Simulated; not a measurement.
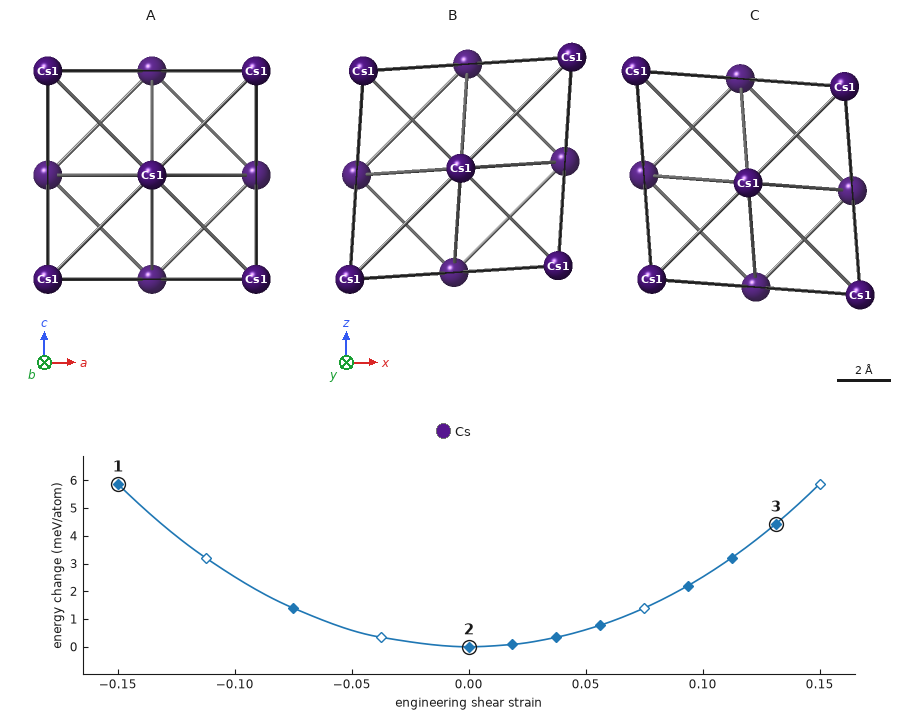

A scan of crystalline Cs (Fm-3m): the cell is strained in shear in the xz plane, with the atoms kept at their fractional coordinates. x, y and z are the Cartesian axes of the input. The frames are shuffled; the numbered points of the plot belong to them. Hollow markers are points alike by symmetry, not computed again. Style: ball-and-stick. Shown: the conventional cell (4 times the calculation's cell), along the b axis. Lengths and directions refer to the drawn axes.

All numbers below come from DFT LDA, scalar-relativistic, plane waves, PAW. (plane-wave cutoff 420 eV; k-point mesh 10 × 10 × 10; occupations gaussian; smearing width 0.15 eV; no spin polarisation). Energies (free energies at the smearing named) are counted from the cell as listed in its source, which wasn't relaxed.

Which frame belongs to which numbered point?

Answer. Point 1 is frame C (the strain −0.15, 5.87 meV/atom); 2 is frame A (the strain 0.00, 0.00 meV/atom); 3 is frame B (the strain 0.1312, 4.43 meV/atom). Of the computed points the lowest is at the strain 0.00, 0.00 meV/atom. At the ends of the scan the energy is 5.87 meV/atom (−0.15) and 5.87 meV/atom (0.15). The distortion takes the space group from Fm-3m to Immm. At the strain −0.15 the cell of the drawing goes a 7.897 → 7.919 Å, c 7.897 → 7.919 Å, β 90.0° → 98.6°.

Run times: 9 of the runs behind this (LDA single point) took 2.4 to 9.3 s of wall time each (median 8.3 s), on one thread (processor not recorded). The program was a development build.
